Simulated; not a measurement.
**MgO: 5 runs along one coordinate**

System: MgO (Pm, 4 atoms in the cell).
Method: DFT r2SCAN, scalar-relativistic, plane waves, PAW, no spin polarisation.

The 5 runs differ only in the geometry, by a shift of atoms along one path in a fixed cell. The shift s is measured from run 3: O3 moves along the Cartesian direction (−0.71, 0.71, 0.00). The structure derives from a Materials Project entry.

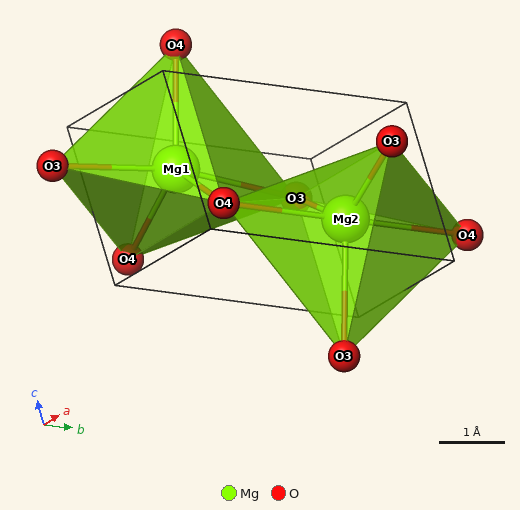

Figure 1. The structure of run 3 (polyhedral view of the cell of the calculation, set on other vectors, seen at an oblique angle; polyhedra are completed across the faces of the cell; atoms are numbered from 1 in the order of the input).

## Input of run 3
```yaml
crystal:
  lattice:
    - [3.4841042127, 0.0, 0.0]
    - [-1.7420521064, 3.0173227576, 0.0]
    - [0.0, 0.0, 4.1856875957]
  atoms:
    - { symbol: Mg, position: [0.6666666667, 0.3333333333, 0.75] }
    - { symbol: Mg, position: [0.3333333333, 0.6666666667, 0.25] }
    - { symbol: O, position: [0.6838222092, 0.2864635194, 0.25] }
    - { symbol: O, position: [0.3333333333, 0.6666666667, 0.75] }
basis:
  ecutwfc: 500
kpoints:
  mp_grid: { grid: [6, 6, 6] }
hamiltonian:
  xc: r2scan
scf:
  occupations: { method: gaussian, width: 0.05 }
output:
  forces: true
  stress: true
  eigenvalues: true
```

Command:
```bash
dft run input.yaml --threads 1 --pin off --max-ram 2560MiB --backend cpu --events-out ev --progress --plain --runs-dir out
```

Lattice vectors (Å) and fractional positions of run 3:
```
   3.484104    0.000000    0.000000
  -1.742052    3.017323    0.000000
   0.000000    0.000000    4.185688
Mg  0.666667  0.333333  0.750000
Mg  0.333333  0.666667  0.250000
O   0.683822  0.286464  0.250000
O   0.333333  0.666667  0.750000
```

Run 4 differs from it as follows:
```diff
-    - { symbol: O, position: [0.6838222092, 0.2864635194, 0.25] }
+    - { symbol: O, position: [0.675244438, 0.3098984264, 0.25] }
```

## Results, with one run withheld

| run | shift s of O3 (Å) | free energy per atom, from the lowest run given (meV) | pressure (GPa) | gap on the mesh (eV) | force along the path (eV/Å) |
| --- | --- | --- | --- | --- | --- |
| 1 | −0.2000 | 136.16 | 6.08 | 3.77 | 3.554 |
| 2 | −0.1000 | 57.68 | 3.59 | 3.91 | 2.724 |
| 3 | 0.0000 | 0.00 | 1.69 | 4.01 | 1.887 |
| 4 | 0.1000 | ? | ? | ? | ? |
| 5 | 0.4000 | 16.72 | 2.27 | 4.01 | −2.922 |

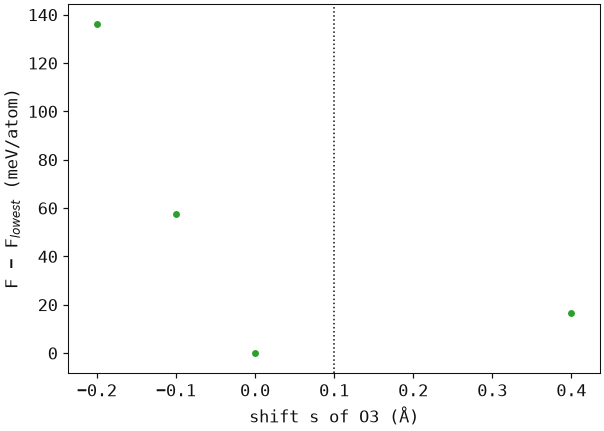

Figure 2. Free energy per atom of the runs given; the dotted line marks run 4.

Fit the runs given and predict run 4.

A quadratic polynomial in the coordinate, fitted to the 4 runs given, misses them by at most 1.05 meV per atom. With x = s − 0.0250, it reads F = −9.5891 − 379.81 x + 1199.6 x² (meV per atom). At run 4 it gives −31.33 meV per atom, and the run itself gives −36.32. The slope of the fit gives a force −dF/ds of 0.799 eV/Å along the path (summed over the atoms that move), and the printed forces give 1.005 eV/Å. The fit has its minimum at s = 0.1833 Å. So low a polynomial doesn't follow these energies more closely. The gap on the mesh lies between 3.77 eV (run 1) and 4.07 eV (run 4); run 4 has 4.07 eV. These are gaps of this functional on this mesh, which can miss the band edges; they aren't the measured gap.

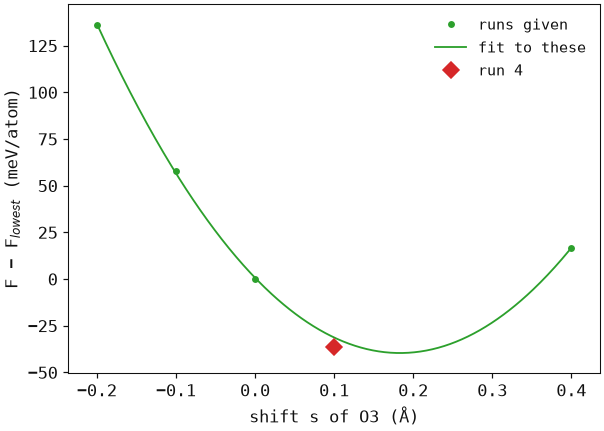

Figure 3. The fit and the withheld run.

## Output, shortened to warnings, some set-up lines, iterations and results (run 4)
```
Basis set: ecut = 500 eV, 1131 PW (Γ), exchange–correlation on 108×108×128 points (64 copies of the dense FFT grid, shifted against one another)
Symmetry: 2 space group operations
k-points: 80 of 216 (time reversal used)
Initial density: superposition of atomic densities (neutral atoms: chi_scale 0, normalization atom), corrected by the library's trained network
[...]
SCF iter   1: F=—  HF=-4996.228591 eV  |F-HF|=—  |Δ(HF+E_count)|=         —  Δρ=9.28e-3  dr2=2.07e-2  dr2_τ=1.40e-1  ethr=1.77e-3  ⟨swp⟩=5.8  Hψ=7598  notcnv=0
SCF iter   2: F=—  HF=-4996.370010 eV  |F-HF|=—  |Δ(HF+E_count)|=   1.41e-1  Δρ=4.68e-3  dr2=5.94e-3  dr2_τ=3.66e-4  ethr=6.48e-5  ⟨swp⟩=2.8  Hψ=3925  notcnv=0
SCF iter   3: F=—  HF=-4996.370189 eV  |F-HF|=—  |Δ(HF+E_count)|=   1.80e-4  Δρ=1.62e-3  dr2=4.08e-4  dr2_τ=7.34e-5  ethr=1.86e-5  ⟨swp⟩=2.5  Hψ=2663  notcnv=0
SCF iter   4: F=—  HF=-4996.370221 eV  |F-HF|=—  |Δ(HF+E_count)|=   3.16e-5  Δρ=5.24e-4  dr2=1.34e-4  dr2_τ=2.03e-5  ethr=1.28e-6  ⟨swp⟩=2.0  Hψ=2236  notcnv=0
SCF iter   5: F=—  HF=-4996.370191 eV  |F-HF|=—  |Δ(HF+E_count)|=   2.95e-5  Δρ=9.91e-5  dr2=2.41e-6  dr2_τ=4.00e-7  ethr=4.20e-7  ⟨swp⟩=2.0  Hψ=2186  notcnv=0
SCF iter   6: F=—  HF=-4996.370193 eV  |F-HF|=—  |Δ(HF+E_count)|=   2.10e-6  Δρ=1.82e-5  dr2=7.78e-8  dr2_τ=8.69e-9  ethr=3.13e-10  ⟨swp⟩=3.0  Hψ=7113  notcnv=0
SCF iter   7: F=-4996.370193 eV  HF=-4996.370193 eV  |F-HF|=4.16e-9  |Δ(HF+E_count)|=   2.84e-8  Δρ=5.25e-6  dr2=1.21e-8  dr2_τ=4.45e-10  ethr=2.43e-10  ⟨swp⟩=2.0  Hψ=4964  …
SCF 1 converged in 7 iterations: F = -4996.370193 eV  dr2 = 1.21e-8
SCF converged after 7 iterations
Free energy (F): -4996.370193 eV
Harris-Foulkes:  -4996.370193 eV  (|F-HF|=4.16e-9)
Internal energy: -4996.370193 eV  (E = F + TS)
E sigma→0 (E₀):  -4996.370193 eV
Fermi energy:    7.836335 eV
--- Per-component energies (eV) ---
  E_band       = -685.118937
  E_kinetic    = 511.826667
  E_local      = -3653.665928  (includes V_loc(G=0)·N_el)
  E_nonlocal   = 285.334579
  E_hartree    = 1303.719952
  E_xc         = -205.668531
  E_vxc        = -297.170119  (∫ρ·V_xc dr)
  E_paw        = -911.661390  (= ΣΔE_a)
  E_vpaw       = -158.359233  (= ΣTr[D̂ρ^β])
  E_aug_tail   = 0.002067  (compensation charges beyond the density's cutoff)
  E_vtau       = 19.473662  (kinetic-family band-sum trace: ∫τ·v_τ [+ j·A + Jᵃ·Aᵃ] dr)
  E_ewald      = -2326.141312
  E_core_change = -0.116298  (= ΣΔE_core)
  E_smearing   = -0.000000  (= −TS)
  E_closure    = -0.000000  (closes the sum)
  Σ components = -4996.370193   (vs F -4996.370193, Δ=0.00e0)
--- Forces (eV/Å), atoms counted from 1 ---
  atom   1  Mg     0.12734179    -0.12635127     0.00000000
  atom   2  Mg     0.37758300    -0.53333833     0.00000000
  atom   3  O     -0.62520605     0.79610194     0.00000000
  atom   4  O      0.12039533    -0.13651032     0.00000000
  max |Σ_I F_I| component: 1.14e-4 eV/Å
--- Stress (GPa, compression-positive) ---
       -1.724912       2.163349       0.000000
        2.163360       3.061642       0.000000
        0.000000       0.000000       0.064022
  P = ⅓ Tr σ = 0.4669 GPa (4.669 kbar)
```

Timing: 5 timed runs behind this (r2SCAN single point; inputs of 4 atoms) needed 13 to 15 s of wall time each (median 14 s), on one thread of Arm Neoverse V2. The hosts were shared with other jobs. The program was a development build.
